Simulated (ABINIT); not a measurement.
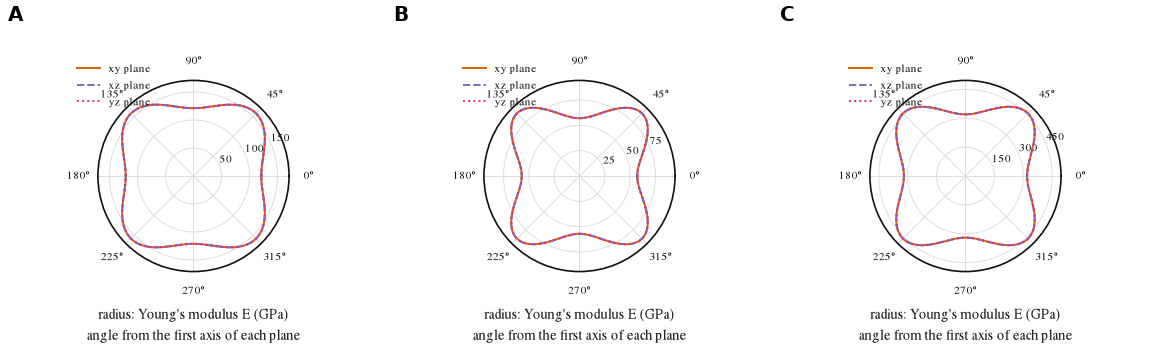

Each panel shows the Young's modulus as a function of direction in the xy, xz and yz planes for one of these solids: InP, F-43m (No. 216), 25.4 Å³/atom; Si, Fd-3m (No. 227), 20.0 Å³/atom; SiC, F-43m (No. 216), 10.3 Å³/atom.

Method: plane-wave DFT, no spin polarisation; elastic constants in Voigt order on the axes of the given cell (ABINIT 10.8.3). Level: PBEsol.

Question: Match the panels to the solids.

Answer: A is Si (E along x, y, z: 121, 121, 121 GPa); B is InP (E along x, y, z: 57, 57, 57 GPa); C is SiC (E along x, y, z: 320, 320, 320 GPa).

Timing: 3 timed runs behind this (PBEsol elastic-constant) took 3.5 to 9.7 min of wall time each, on 1 to 4 threads or MPI ranks of Arm Neoverse V1 or Intel Xeon Platinum 8488C (Sapphire Rapids). Shared hosts.
